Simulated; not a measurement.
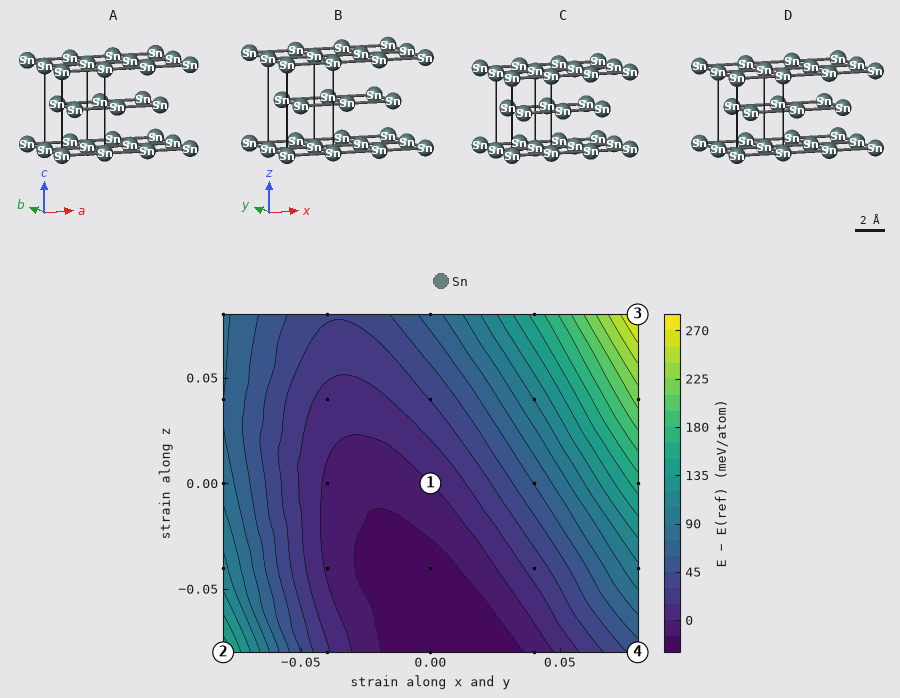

Solid Sn (I4/mmm): the cell is strained equally along x and y and separately along z, with the atoms kept at their fractional coordinates. x, y and z are the Cartesian axes of the input. The map is interpolated between the computed points (dots). The frames are shuffled; each belongs to one numbered point. A ball-and-stick model of the conventional cell (2 times the calculation's cell), repeated 3 × 2 × 1 with one cell outlined, seen slightly off an axis. Lengths and directions refer to the drawn axes.

All numbers below come from an electronic-structure code, DFT r2SCAN, scalar-relativistic, plane waves, PAW. (plane-wave cutoff 500 eV; k-point mesh 20 × 20 × 20; occupations gaussian; smearing width 0.15 eV; no spin polarisation). Energies (free energies at the smearing named) are counted from the cell as listed in its source, which wasn't relaxed.

### Which frame belongs to which numbered point?

Point 1 is frame A, at (0.000, 0.000) and 0 meV/atom; 2 is frame C, at (−0.080, −0.080) and 161 meV/atom; 3 is frame B, at (0.080, 0.080) and 275 meV/atom; 4 is frame D, at (0.080, −0.080) and 51 meV/atom. In pairs of (strain along x and y; strain along z): the lowest computed point lies at (0.000, −0.080) (−29 meV/atom), the highest at (0.080, 0.080) (275 meV/atom). It lies on the edge of the grid, so the true minimum may be outside the range scanned. The pressure runs from −7.5 GPa at (0.080, 0.080) to 14.6 GPa at (−0.080, −0.080).

Timing: 24 of the runs behind this (r2SCAN single point) took 9.4 to 94 s of wall time each (median 12 s), on one thread of AMD EPYC (Zen 3) or Intel Xeon 6975P-C (Granite Rapids). Launch command: `dft run input.yaml --threads 1 --pin off --max-ram 2560MiB --backend cpu --events-out ev --progress --plain --runs-dir out`. The hosts were shared with other jobs. The program was a development build.
